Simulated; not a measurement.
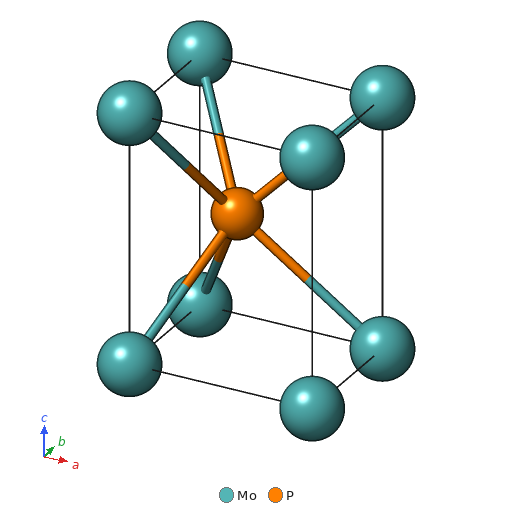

System: MoP, space group P-6m2 (No. 187). The picture shows the conventional cell.

Starting cell:
```xyz
2
Lattice="3.2230 0.0000 0.0000 -1.6115 2.7912 0.0000 0.0000 0.0000 3.1910" Properties=species:S:1:pos:R:3 pbc="T T T"
Mo    0.0000    0.0000    0.0000
P     0.0000    1.8608    1.5955
```

Method: all-electron LAPW DFT, no spin polarisation; energies at scaled volumes of the given cell, shape and fractions fixed, counted from the fit's minimum, third-order Birch-Murnaghan fit. Level: r2SCAN.

k mesh 10×10×8; occupations Fermi–Dirac; smearing width 0.05 eV; potentials all electron LAPW, scalar relativistic; program settings basis error eV/atom 0.001.

What does the calculation give for the energy and pressure against volume? The volume takes the values 13.49, 13.78, 14.07, 14.35, 14.64, 14.93, 15.21 Å³/atom.

A third-order Birch–Murnaghan fit gives V0 = 14.39 Å³/atom, B0 = 233 GPa and B′ = 4.4. The energy is 46.22 meV/atom at volume 13.49 Å³/atom and 30.83 meV/atom at 15.21 Å³/atom; the lowest computed point is at volume 14.35 Å³/atom (0.08 meV/atom), in a single well. The pressure falls from 17.40 GPa at volume 13.49 Å³/atom to −11.45 GPa at 15.21 Å³/atom, and changes sign near 14.40 Å³/atom.

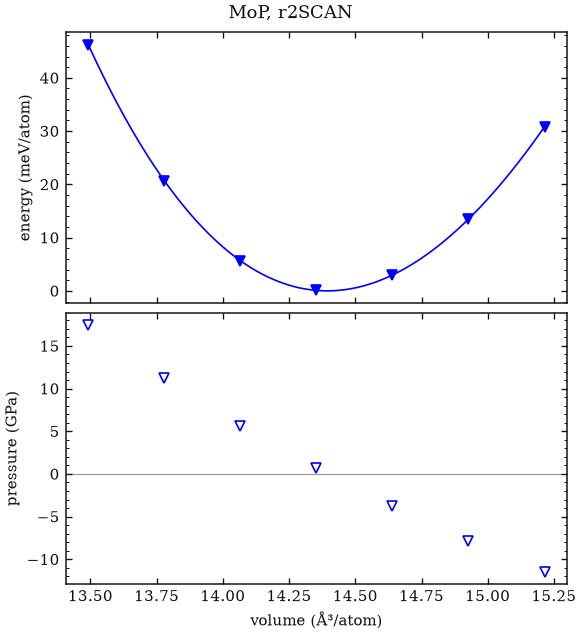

Limits of the calculation: shape and atomic fractions are frozen while scaling, which makes layered, chain and framework solids too stiff.

The r2SCAN equation of state behind this (2 atoms in its input) took 5.5 min (wall time) on one thread of Intel Xeon at 2.5 GHz (Skylake/Cascade Lake). The host was shared, so the time is rough. The program was a development build.
